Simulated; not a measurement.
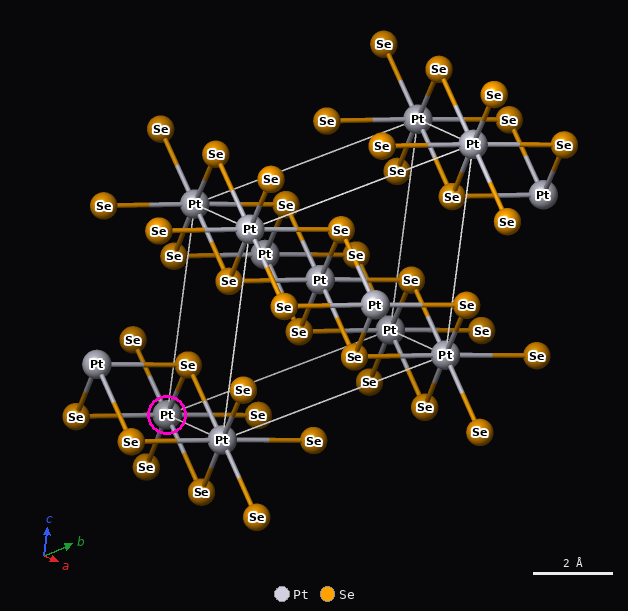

An orthographic ball-and-stick view of the structure, slightly off an axis. The lines enclose the unit cell; boundary atoms appear with their images. Atoms outside the box are added where they are bonded to one inside.

Sticks join Pt–Se up to 3.15 Å (cut-off distances).

The composition is PtSe₂.

Question: How many neighbours does Se have, and of what kind?

Answer: Each Se has three Pt in a trigonal pyramidal arrangement at about 2.5 to 2.6 Å.

Question: Give the element and the coordination of the marked atom.

Answer: It is a platinum atom, bonded to six Se in a distorted octahedral arrangement at about 2.5 to 2.6 Å.

Question: How far does the bonding extend?

Answer: The bonds build PtSe2 layers parallel to (011).

Question: What structure would it have without the distortion?

Answer: It is a distorted form of a primitive hexagonal structure, space group P-3m1 (No. 164) within 0.25 Å: cadmium iodide (CdI₂, 1T) type.

The structure was taken from a structure as deposited in the Crystallography Open Database. The cell was then strained or its atoms displaced on purpose. The program was used for an electronic-structure calculation on it.

Time and hardware: the PBE+D3(BJ) single point behind this (6 atoms in its input) took 60 s of wall time on 2 threads of Intel Xeon 6975P-C (Granite Rapids), with a peak memory of 2.3 GiB. Launch command: `dft run input.yaml --threads 2 --pin off --max-ram 5120MiB --backend cpu --events-out ev --progress --plain --runs-dir out`. The host was shared with other jobs. The program was a development build.
